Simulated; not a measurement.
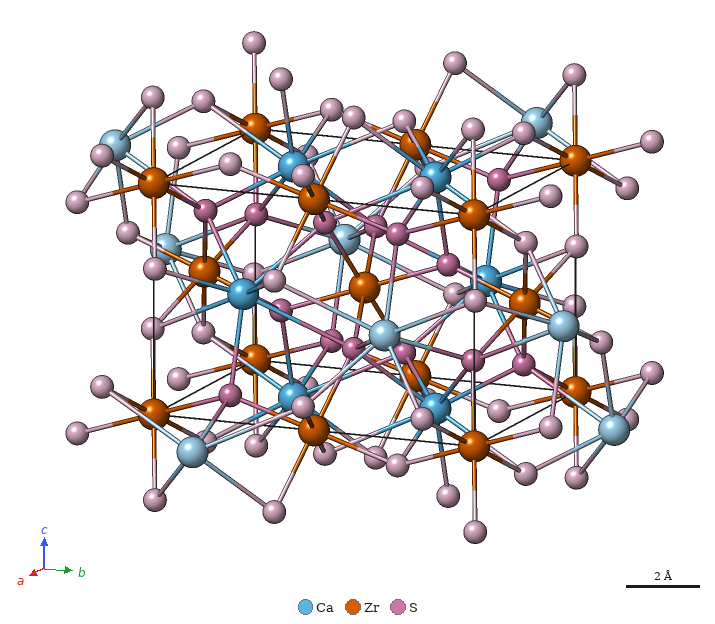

Shown here is a ball-and-stick view of the crystal, taken slightly off an axis. The parallelepiped is the conventional unit cell. The bonded neighbours beyond the faces are included, in fainter colours.

CaZrS$_{3}$, space group Pnma (No. 62), a = 7.055 Å, b = 9.622 Å, c = 6.557 Å, α = 90.00°, β = 90.00°, γ = 90.00°. The cell started as a structure listed in the Materials Project. Earlier steps of the study, as a rule a relaxation of our own, may have changed the cell and positions, so they can lie some per cent off the listed ones. It was the input of a calculation with the program.

This one geometry was computed with an electronic-structure code (DFT, plane waves, PAW) at five levels of theory: PBE, r2SCAN, HSE06, PBE with spin-orbit coupling and PBE0. It was relaxed beforehand with r2SCAN.

**How does the band gap change with the level of theory?**

PBE with spin-orbit coupling: a gap of 1.21 eV, direct; PBE: a gap of 1.23 eV, direct; r2SCAN: a gap of 1.55 eV, direct; HSE06: a gap of 2.01 eV, direct; PBE0: a gap of 2.69 eV, direct.

**Collect the results in a table.**

| level | cutoff (eV) | k-mesh of the run's cell | gap (eV) | pressure (GPa) |
| --- | --- | --- | --- | --- |
| PBE | 420 | 4×4×4 | 1.23 | 0.5 |
| r2SCAN | 500 | 4×4×4 | 1.55 | 0.0 |
| HSE06 | 420 | 2×2×2 | 2.01 | -0.5 |
| PBE with spin-orbit coupling | 420 | 4×4×4 | 1.21 | 0.5 |
| PBE0 | 420 | 2×2×2 | 2.69 | -0.5 |

Gaps are taken on the k-mesh or band path of each run.

Timing: 5 timed runs behind this (inputs of 20 atoms) needed 14 to 94 s of wall time each (median 25 s), on one NVIDIA H100 GPU, with 2 threads of AMD EPYC 7R13 (Zen 3). Among them: PBE band structure, 14 s; r2SCAN single point, 25 s; HSE06 single point, 92 s; PBE0 single point, 94 s. This isn't a like-for-like benchmark. The hosts were shared, so the times are rough. The program was a development build.
